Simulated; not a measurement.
BaCu₂S₂. A set of calculations on one system.

Space group I4/mmm. The cell comes from a database of computed structures, not from a measurement.

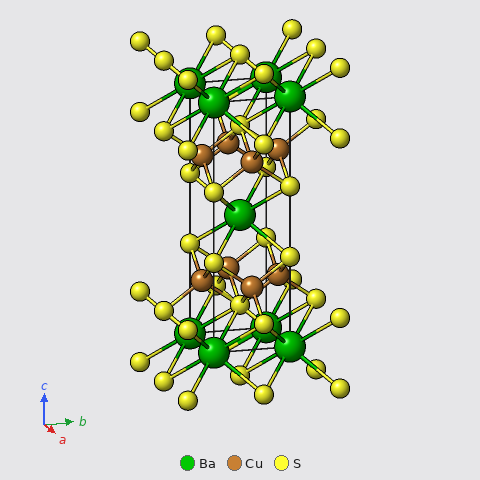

The conventional cell.

Input

```
crystal:
  lattice:
    - [0.0, -3.9019296446, 0.0]
    - [3.9019296446, 0.0, 0.0]
    - [-1.9509648223, 1.9509648223, 6.3250510301]
  atoms:
    - { symbol: Ba, position: [0.0, 0.0, 0.0] }
    - { symbol: Cu, position: [0.75, 0.25, 0.5] }
    - { symbol: Cu, position: [0.25, 0.75, 0.5] }
    - { symbol: S, position: [0.64101112, 0.64101112, 0.28202224] }
    - { symbol: S, position: [0.35898888, 0.35898888, 0.71797776] }
basis:
  ecutwfc: 420
  fft_grid_basis: typed
kpoints:
  mp_grid: { grid: [8, 8, 8] }
hamiltonian:
  xc: pbe
  pseudopotentials: { kind: paw }
scf:
  occupations: { method: gaussian, width: 0.05 }
output:
  forces: true
  stress: true
  eigenvalues: true
  bader: true
  write_density: true
  volumetric_format: npy
  elf: true
```

Launched as:

```sh
dft run input.yaml --threads 2 --pin off --max-ram 4096MiB --backend cpu --events-out ev --progress --plain --runs-dir out
```

The picture shows the conventional cell (a = 3.90 Å, b = 3.90 Å, c = 12.65 Å, α = 90.00°, β = 90.00°, γ = 90.00°).

Computed with an electronic-structure code, DFT PBE, scalar-relativistic, plane waves, PAW.

Core electrons are frozen (PAW), so the maps are meaningful between the atoms, not at the nuclei.

## 1. Bonding charge

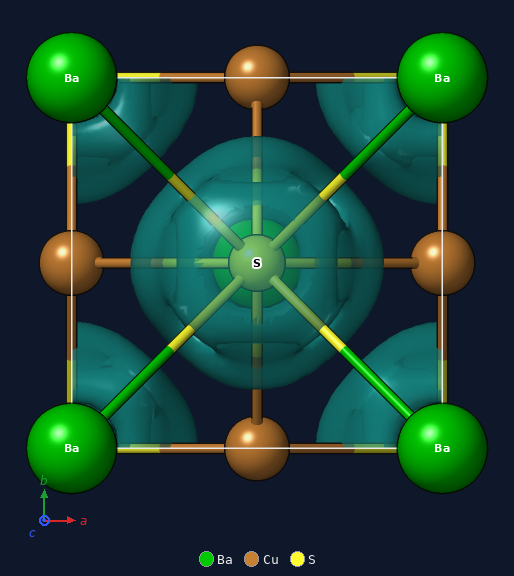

*Bonding charge density, ρ(crystal) − Σ ρ(neutral atoms): teal surfaces at +0.03 and pink ones at −0.03 e/Å³, in the conventional cell seen along the c axis (the regions close to the nuclei are left out). Cores are masked to 1.0 Å (Ba), 0.9 Å (Cu) and 0.7 Å (S).*

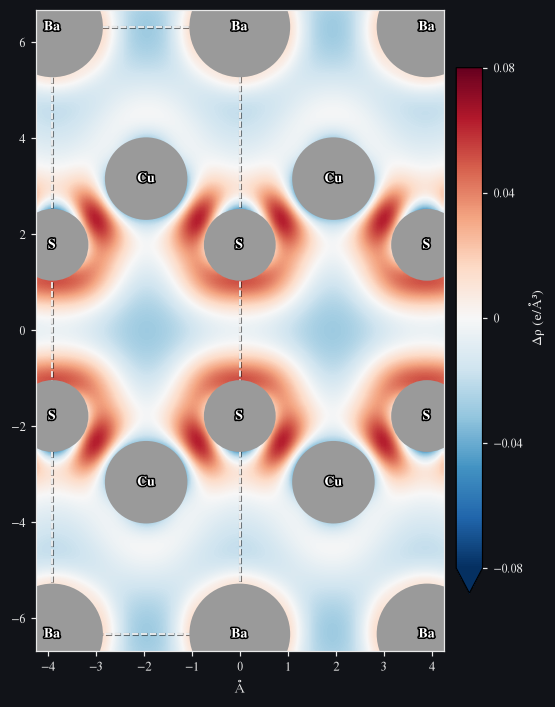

The same field as a map on the (100) plane of the conventional cell, with grey discs over the atomic cores.

Read the map: where is density gained and where lost?

Answer. Cu–S (2.39 Å): Δρ is +0.05 e/Å³ at the midpoint.
Cu–Cu (2.76 Å): Δρ is +0.014 e/Å³ at the midpoint (this contact isn't in the plane drawn).
Ba–S (3.29 Å): Δρ is +0.007 e/Å³ at the midpoint, so little or no bond charge builds up halfway (this contact isn't in the plane drawn).
Over the whole cell, outside the masked cores, the largest gain, 0.06 e/Å³, lies 1.0 Å from a sulfur nucleus and 1.4 Å from a copper one, and the largest loss lies at the edge of the masked core of S.
In all about 0.17 e an atom is rearranged against the free atoms.
Bader charges: Ba +1.37, Cu +0.40 and S −1.09 e.

## 2. States by energy

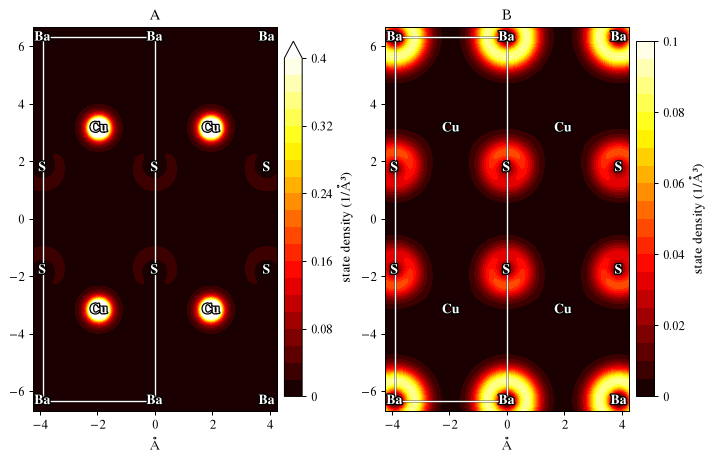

BaCu₂S₂: densities of the states in two energy windows, on the (010) plane of the conventional cell.

Match the panels to the energy ranges (zero at the valence-band maximum): −14.5 to −11.9 eV and −6.1 to 0.0 eV.

Answer. Panel A: −6.1 to 0.0 eV, the whole upper valence band, mainly Cu 3d (60 %) and S 3p (30 %).
Panel B: −14.5 to −11.9 eV, a separate group of bands, mainly Ba 5p (60 %) and S 3s (35 %).
The characters are Löwdin shares on a minimal set of atomic orbitals.

## 3. Doping

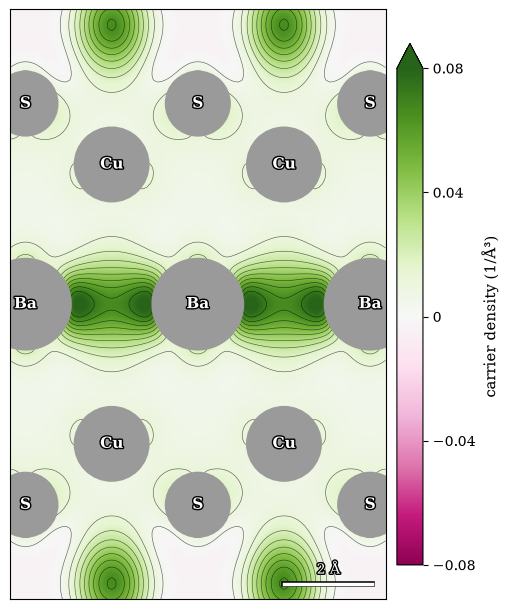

Where the extra electron sits when 0.2 electron is added to the 5-atom cell of the calculation (uniform compensating background, atoms fixed); the change of density for each carrier, counted positive where the carrier is: a map on the (100) plane of the conventional cell, with grey discs over the atomic cores. Cores are masked to 1.0 Å (Ba), 0.9 Å (Cu) and 0.7 Å (S).

On which atoms does the carrier sit?

Answer. Summed over atomic cells sized by the Bader volumes, the added electron divides as Ba about 50 %, S about 30 % and Cu about 20 %; the most favoured element is Ba, which fills 25 % of the volume.
- Over the whole cell, outside the cores, it is densest 1.2 Å from a barium nucleus.
- The counter-flow of charge adds up to under 0.1 e for each carrier.
- These are shares of the net change, screening included; the states that take the carrier can be more concentrated.

## 4. Change of volume

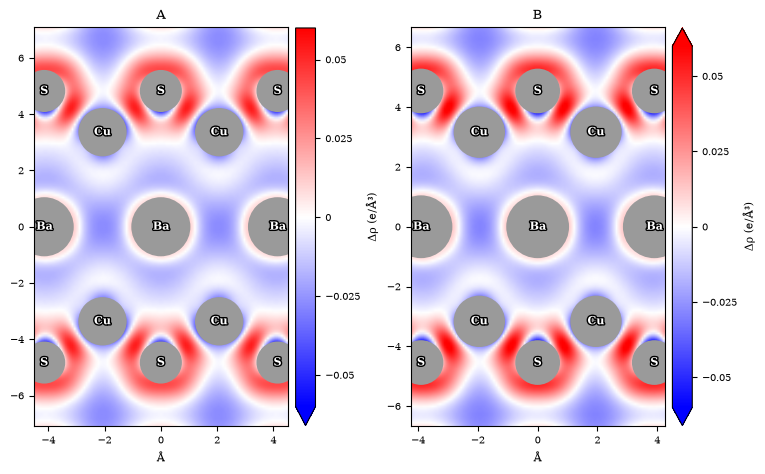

BaCu₂S₂: deformation density on the (010) plane of the conventional cell at two volumes, with the same fractional coordinates and one colour scale. Grey discs cover the cores.

Which panel is the larger cell, by how much, and what changes?

Answer. A is the larger cell: A has 120 % of the volume of B.
- From B to A, Cu–S goes from 2.39 to 2.54 Å, and Δρ at its midpoint from +0.05 to +0.04 e/Å³.
- The pressure is 0.7 GPa in B and −8.2 GPa in A.
- Bader charges in B: Ba +1.37, Cu +0.40 and S −1.09 e; in A: Ba +1.44, Cu +0.40 and S −1.12 e.
- The rearranged charge is 0.17 e an atom in B and 0.18 e in A.
- The scaled cell isn't relaxed: forces reach 0.4 eV/Å.

## 5. Taking out a sublattice

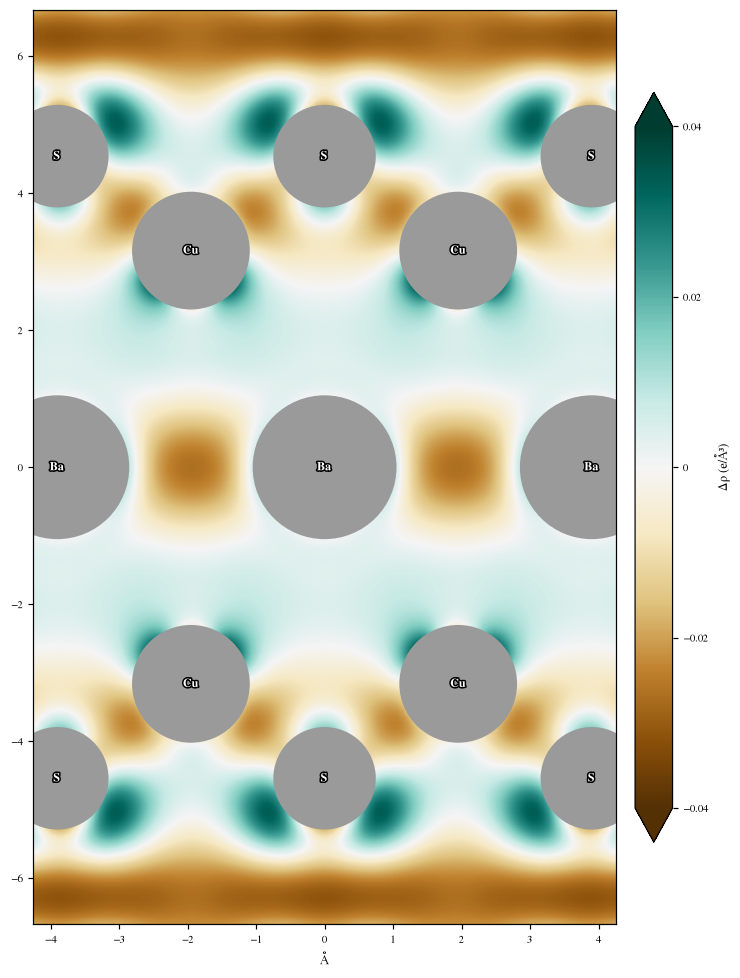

*Density of the crystal less the densities of its Ba sublattice and of the rest (Cu and S), each computed alone with the atoms in place (the rest with spin, the Ba sublattice without): a map on the (100) plane of the conventional cell, with grey discs over the atomic cores. Cores are masked to 1.0 Å (Ba), 0.9 Å (Cu) and 0.7 Å (S).*

What does the difference density show?

Answer. Over the whole cell, outside the masked cores, the largest gain, 0.04 e/Å³, lies 1.0 Å from a sulfur nucleus, and the largest loss, 0.03 e/Å³, lies 1.5 Å from a barium nucleus and 2.2 Å from a sulfur one. About 0.5 e is rearranged for each Ba atom. By Bader's partition Ba carries +1.37 e, so it gives electrons to the rest.

How much energy binds the Ba sublattice to the rest, with both frozen?

Answer. E(crystal) − E(Ba sublattice) − E(rest) is −5.4 eV for each Ba atom (negative: bound). The references are the frozen sublattices, not the elements, so this isn't a formation energy. A moment in a sublattice run without spin would make it less negative.

## 6. Putting it together

Charge passes from Ba (Pauling electronegativity 0.89, the largest loss an atom) to S (2.58, the largest gain), the direction that the scale predicts; the Bader charges fall short of whole formal charges, as they usually do. The two pressures give a mean stiffness −ΔP/Δln V of about 49 GPa over this range, with the atoms held at their fractional positions.

Run times: 43 s (base cell), 13 s (state densities), 41 s (electron), 43 s (scaled cell), 69 s (the rest) and 7.2 s (sublattice Ba), on 2 threads of Arm Neoverse N1, with other jobs on the host.
